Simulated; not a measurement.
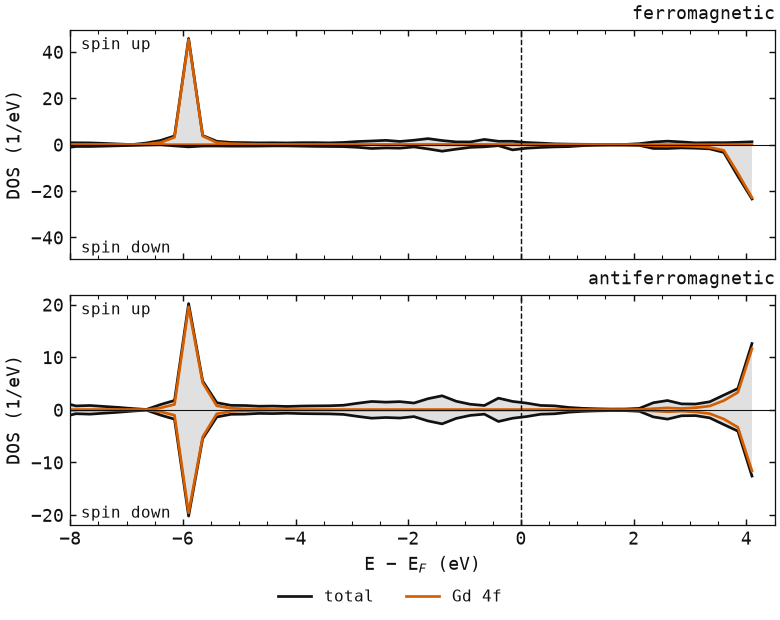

Spin-resolved densities of states of GdB2, space group P6/mmm, 6 atoms in the cell, in two magnetic states on the same cell (spin down negative; each from its own Fermi level). Computed with an electronic-structure code: DFT with PBE, PAW plane waves, Ueff = 4.68 eV on Gd f, spin-polarised, 6×4×4 k mesh, 420 eV cutoff.

**How does the magnetic order change the electronic structure?**

Ferromagnetic: net moment 14.7 μB, local moments 14.8 μB in all, metal; antiferromagnetic: net moment 0.0 μB, local moments 14.4 μB in all, metal.

**Which of these states is lowest in energy?**

The two lowest lie within 6 meV an atom, the ferromagnetic one lower, which is too close to call at this level.

Spin-orbit coupling is left out, which matters for Gd.

Time and hardware: of two timed runs behind this (inputs of 6 atoms), the shorter took 2 min of wall time and the longer 2.2 min, on one thread (processor not recorded). The program was a development build.
